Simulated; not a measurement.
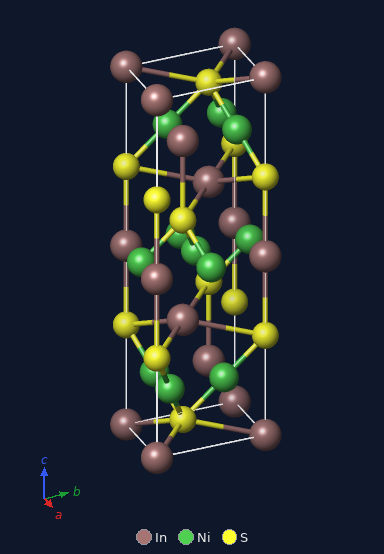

An orthographic ball-and-stick view of the structure, slightly off an axis. Atoms at the boundary of the conventional unit cell (the box) are drawn once for each face, edge or corner they touch. Cell: a = 5.32 Å, b = 5.32 Å, c = 13.39 Å, α = 90.00°, β = 90.00°, γ = 120.00°.

The structure was taken from a structure listed in the Materials Project. Earlier steps of the study may have refined or changed the cell and positions. The program was used for an electronic-structure calculation on it.

> Caption:

The structure is one of In2Ni3S2. The lattice is rhombohedral (trigonal R) and the space group R-3m (No. 166). The cell has 21 atoms, namely 6 In, 9 Ni, 6 S.

Run with an electronic-structure code, DFT PBEsol, scalar-relativistic, plane waves, PAW and these settings: E_cut = 420 eV, k-points about 0.12 Å⁻¹ apart, Gaussian smearing of 0.1 eV, no spin polarisation (a spin-restricted run, not always the ground state).

> Predict the gap.

No gap: in this calculation bands cross the Fermi level.

> What does a Bader analysis give?

In +0.63 to +0.68 e; Ni 0.00 e; S -0.66 e.

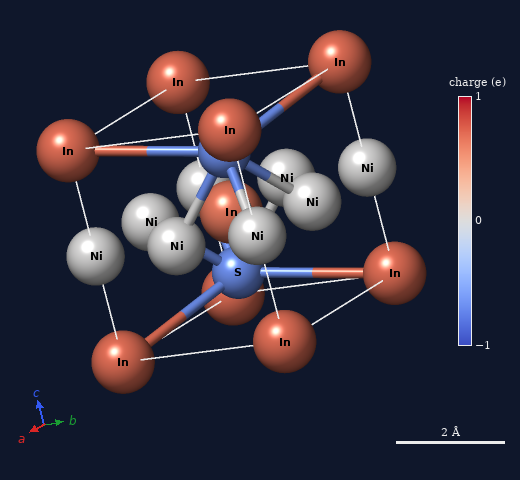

The atoms coloured by those charges. The run's cell of 7 atoms is drawn in a reduced setting, so axes and origin can differ from the first picture.

> Is the structure in equilibrium?

Yes. All forces vanish to within 0.01 eV/Å. The pressure is 0.0 GPa, close to zero.

A run of the PBEsol single point behind this (7 atoms in its input) took 2.9 min on 2 threads of Arm Neoverse V2, with a peak memory of 2.2 GiB. Launch command: `dft run input.yaml --threads 2 --pin off --max-ram 5120MiB --backend cpu --events-out ev --progress --plain --runs-dir out`. The host was shared with other jobs. The program was a development build.
